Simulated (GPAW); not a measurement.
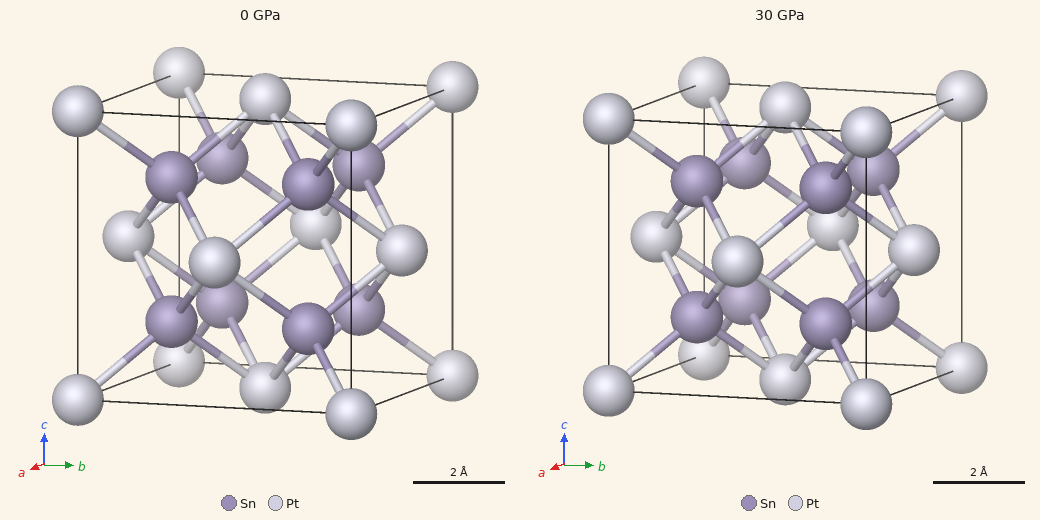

Sn2Pt, fluorite (CaF₂ type), space group Fm-3m (No. 225), relaxed (cell and atoms) under a series of hydrostatic pressures; the conventional cell is drawn at the lowest and the highest, to one scale (sticks follow a distance rule). The start was a structure as deposited in the Crystallography Open Database.

Alike in all runs: GPAW 26.7.0; functional PBEsol; potentials PAW data sets generated in the run's folder for this functional; cutoff 600 eV; k mesh 7 × 7 × 7 on the run's cell of 3 atoms; occupations fermi-dirac, width 0.05 eV; no spin polarisation; no spin-orbit coupling.

| pressure (GPa) | volume (Å³/atom) | a (Å) |
| --- | --- | --- |
| 0.0 | 22.356 | 6.449 |
| 2.0 | ? | ? |
| 5.1 | 21.443 | 6.360 |
| 10.0 | 20.735 | 6.290 |
| 20.0 | 19.579 | 6.171 |
| 30.0 | 18.692 | 6.076 |

What equation of state do the given rows imply, and what volume does it predict for the missing row?

Answer. The fit gives V0 = 22.36 Å³/atom, B0 = 112 GPa and B0′ = 4.5, which puts the volume at 2.0 GPa at 21.97 Å³/atom. The run gave volume 21.973 Å³/atom; a 6.412 Å.

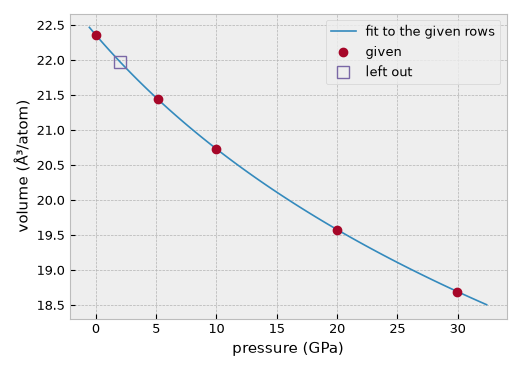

Volume against pressure, with the fit. The structure was kept in its own symmetry, so a change to another phase within this range wouldn't be seen.

Caveat: later steps reuse the first step's grids; spin-orbit coupling is left out, which matters for Pt, if less for volumes and forces than for levels.

Run times: 6 timed runs behind this (PBEsol cell relaxation; inputs of 3 atoms) took 1.7 to 2.5 min of wall time each (median 2.1 min), on one thread of Arm Neoverse V1. The hosts were shared with other jobs.
